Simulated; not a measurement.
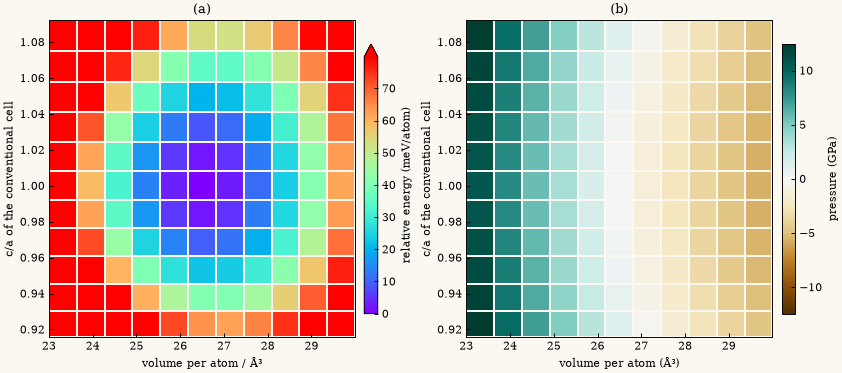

PbSe (Fm-3m, No. 225; 2 atoms in the cell). The energy is mapped over volume and the cell's shape. First axis: volume per atom. Second axis: c/a of the conventional cell. Nothing is relaxed (symmetry fixes all fractional coordinates). The grid has 11 × 11 points. Points are written as (first, second). Energies: meV/atom, counted from the lowest grid point. 116 points of the grid have a gap on the k-mesh. Computed with DFT LDA+D3(BJ), scalar-relativistic, plane waves, PAW. Settings: cutoff 420 eV, k-mesh 12×12×12, gaussian smearing 0.03 eV, no spin polarisation.

Panel (a) is the energy and panel (b) the computed pressure on the same grid.

In the figure: one coloured cell a grid point, one colour for all values above the top of the scale.

How does the pressure vary over the map, and what is it at the lowest grid point?

Answer. It runs from −5.6 GPa at (29.68 Å³, 1.000) to 12.4 GPa at (23.32 Å³, 0.923). At the lowest grid point, (26.50 Å³, 1.000), it is 0.0 GPa. The pressure is minus the slope of the energy with volume, so it vanishes at the true minimum, which need not be a grid point.

```
c/a of the conventional cell ↓, volume per atom →  23.32  23.95  24.59  25.23  25.86  26.50  27.13  27.77  28.41  29.04  29.68
                                            1.083   12.3    9.5    7.0    4.8    2.9    1.1   −0.4   −1.7   −2.9   −3.9   −4.8
                                            1.066   11.9    9.0    6.5    4.4    2.4    0.7   −0.8   −2.1   −3.2   −4.2   −5.1
                                            1.049   11.4    8.6    6.2    4.0    2.1    0.4   −1.0   −2.3   −3.4   −4.4   −5.3
                                            1.033   11.1    8.3    5.9    3.7    1.9    0.2   −1.3   −2.5   −3.6   −4.6   −5.5
                                            1.016   10.9    8.2    5.7    3.6    1.7    0.1   −1.4   −2.6   −3.7   −4.7   −5.6
                                            1.000   10.9    8.1    5.7    3.5    1.7    0.0   −1.4   −2.7   −3.8   −4.8   −5.6
                                            0.984   10.9    8.2    5.7    3.6    1.7    0.1   −1.4   −2.6   −3.7   −4.7   −5.6
                                            0.968   11.1    8.3    5.9    3.7    1.9    0.2   −1.2   −2.5   −3.6   −4.6   −5.5
                                            0.953   11.5    8.7    6.2    4.0    2.1    0.4   −1.0   −2.3   −3.4   −4.4   −5.3
                                            0.938   11.9    9.1    6.6    4.4    2.5    0.8   −0.7   −2.0   −3.1   −4.1   −5.0
                                            0.923   12.4    9.6    7.1    4.9    3.0    1.2   −0.3   −1.6   −2.8   −3.8   −4.7
```

The run behind this (2 atoms in its input) took 5.4 min of wall time on one thread of AMD EPYC 9R45 (Zen 5). The command was `dft run input.yaml --threads 1 --pin off --max-ram 2048MiB --backend cpu --events-out ev --progress --plain --runs-dir out`. The host was shared, and the program was a development build.
